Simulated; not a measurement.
## Electronic structure of Al₇In₈NiSb₁₆ (cell with a defect) in real space

```cif
data_structure
_symmetry_space_group_name_H-M 'P 1'
_symmetry_Int_Tables_number 1
_cell_length_a 11.1238
_cell_length_b 11.1238
_cell_length_c 11.1238
_cell_angle_alpha 109.366
_cell_angle_beta 109.524
_cell_angle_gamma 109.524
_cell_volume 1059.59
loop_
_atom_site_label
_atom_site_type_symbol
_atom_site_fract_x
_atom_site_fract_y
_atom_site_fract_z
_atom_site_occupancy
Ni1 Ni 0.50029 0.49985 0.99973 1
Al1 Al 0.00292 0.74986 0.24970 1
Al2 Al 0.50034 0.75245 0.74972 1
Al3 Al 0.50031 0.24984 0.25225 1
Al4 Al 0.00037 0.49987 0.49974 1
Al5 Al 0.00039 0.99988 0.99972 1
Al6 Al 0.50044 0.99992 0.49979 1
Al7 Al 0.99784 0.24732 0.74723 1
In1 In 0.25221 0.00915 0.75464 1
In2 In 0.74845 0.25733 0.00280 1
In3 In 0.25221 0.25477 0.50888 1
In4 In 0.25474 0.74490 0.99669 1
In5 In 0.74598 0.99060 0.24231 1
In6 In 0.74850 0.50293 0.75718 1
In7 In 0.25472 0.49681 0.24482 1
In8 In 0.74603 0.74246 0.49049 1
Sb1 Sb 0.25165 0.00686 0.01013 1
Sb2 Sb 0.74905 0.25565 0.25888 1
Sb3 Sb 0.26200 0.27847 0.77824 1
Sb4 Sb 0.25283 0.75674 0.25663 1
Sb5 Sb 0.74800 0.00430 0.50417 1
Sb6 Sb 0.73866 0.51688 0.01672 1
Sb7 Sb 0.25165 0.51032 0.50679 1
Sb8 Sb 0.74906 0.75901 0.75554 1
Sb9 Sb 0.50036 0.99546 0.74290 1
Sb10 Sb 0.99694 0.24074 0.98934 1
Sb11 Sb 0.50039 0.24304 0.49529 1
Sb12 Sb 0.50037 0.72119 0.98271 1
Sb13 Sb 0.00367 0.99275 0.24389 1
Sb14 Sb 0.99700 0.48942 0.74060 1
Sb15 Sb 0.50039 0.48290 0.22112 1
Sb16 Sb 0.00374 0.74410 0.49265 1
```

Spin-polarised.

Computed with an electronic-structure code, DFT PBE, scalar-relativistic, plane waves, PAW.

Core electrons are frozen (PAW), and the valence fields are smoothed inside the atomic spheres.

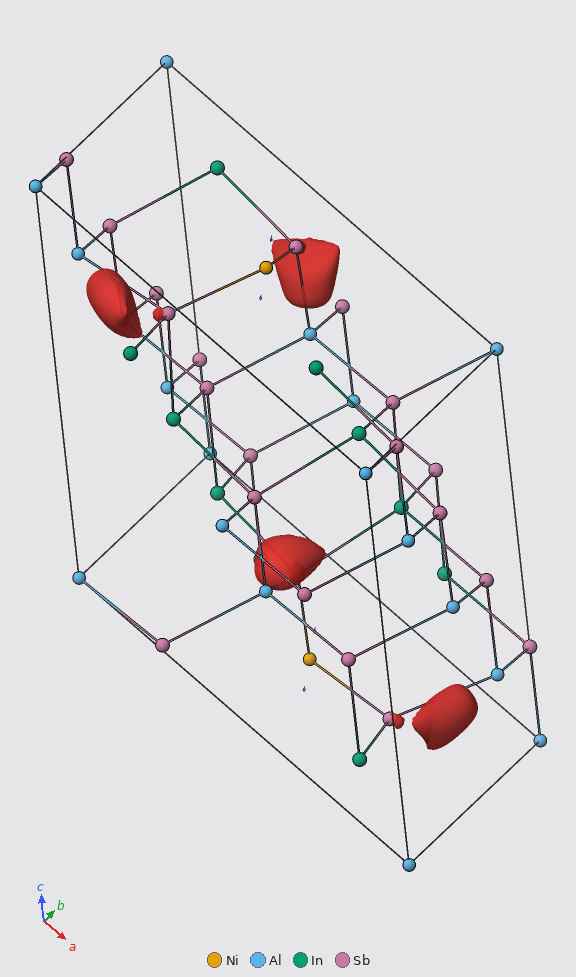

Figure 1. Isosurfaces of the spin density at +0.008 (red) and −0.008 e/Å³ (blue), seen slightly off an axis. Sticks mark near contacts.

Which atoms carry the moments, and with what signs?

Answer. The largest spin moments sit on Ni: +0.5 μB in one cell of 32 atoms: with much of the spin spread outside that site. The cell of the calculation (32 atoms) carries 1.5 μB of net spin moment.

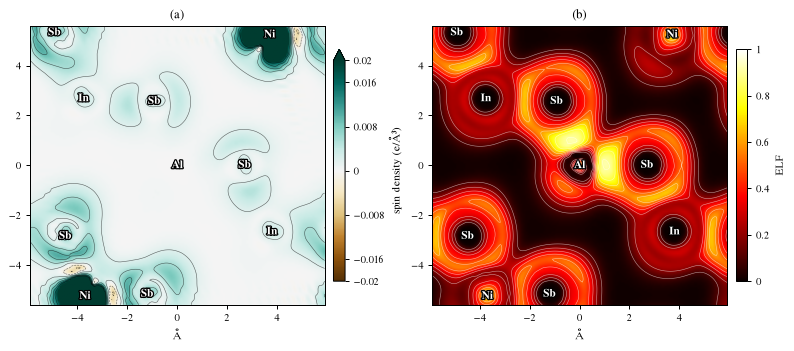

Figure 2. (a) magnetisation density (up minus down); (b) ELF on the (001) plane of the calculation cell.

Describe what can be read from this map.

Answer.
- The section cuts through Ni, Al, In and Sb sites.
- Ni–Sb (2.53 Å): the ELF reaches about 0.50 near the midpoint.
- Al–Sb (2.73 Å): the ELF is about 0.85 at the midpoint.
- In–Sb (2.88 Å): the ELF peaks at about 0.65 between the atoms.
- The features right at Ni lie inside the PAW spheres, where the map follows smoothed inner orbitals and isn't to be read closely.

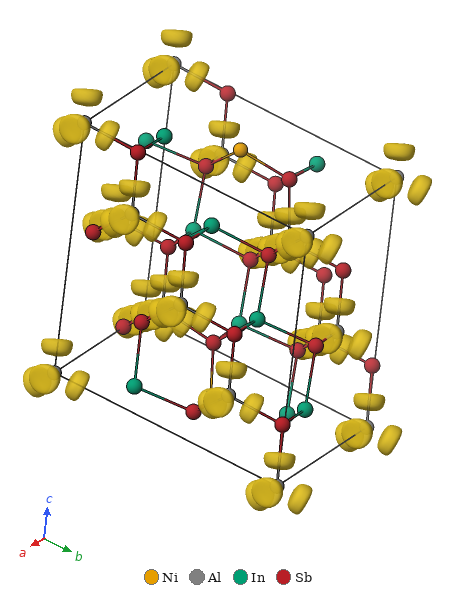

Figure 3. Isosurface of the electron localisation function at 0.75 (yellow), seen slightly off an axis. Only the valence region is drawn (cores and ρ < 0.01 e/Å³ removed). Sticks mark near contacts.

Identify the bonds, lone pairs and shells in this picture.

Answer. The surface consists of 28 regions between bonded Al–Sb atoms, counted in one cell of 32 atoms. Regions shared between cells count once. Along the contacts the grid gives the following. Al–Sb (2.72 Å): the ELF peaks at about 0.90 between the atoms.

Metal or insulator at this level of theory?

Answer. It is gapless in this calculation (a metal or semimetal).

Time and hardware: the PBE relaxation behind this (32 atoms in its input) took 14 min on 4 threads of Arm Neoverse V1, with a peak memory of 4.9 GiB. The command was `dft run input.yaml --threads 4 --pin off --max-ram 10240MiB --backend cpu --events-out ev --progress --plain --runs-dir out`. The host was shared, so the time is rough. The program was a development build.
